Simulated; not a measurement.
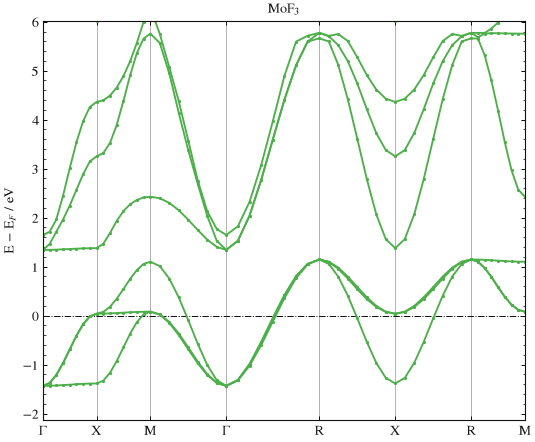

Band structure. Energies are counted from the Fermi level. The path runs straight from each named point to the next.

Q: Which Bravais lattice do the labels of the path belong to?

A: A simple cubic lattice: the path Γ–X–M–Γ–R–X–R–M runs through the special points of its Brillouin zone.

System: MoF₃, space group Pm-3m (No. 221), 4 atoms in the cell.

```
Mo F
1.0
     3.89850    0.00000    0.00000
     0.00000    3.89850    0.00000
     0.00000    0.00000    3.89850
Mo F
1 3
Direct
  0.00000 0.00000 0.00000
  0.50000 0.00000 0.00000
  0.00000 0.50000 0.00000
  0.00000 0.00000 0.50000
```

Level of theory: DFT, PBE, all-electron PAW with datasets made for the crystal, scalar-relativistic, no spin polarisation, 9×9×9 k mesh, 460 eV cutoff, Fermi-Dirac smearing of 0.08 eV.

Q: Metal, semiconductor or insulator?

A: A metal: 3 bands cross the Fermi level along this path.

The electron count is odd and the run has no spin polarisation, so a magnetic state may lie lower. The cell is at 17 GPa in this functional.

Timing: the run behind this (4 atoms in its input) took 29 s (wall time) on one thread (processor not recorded). The program was a development build.
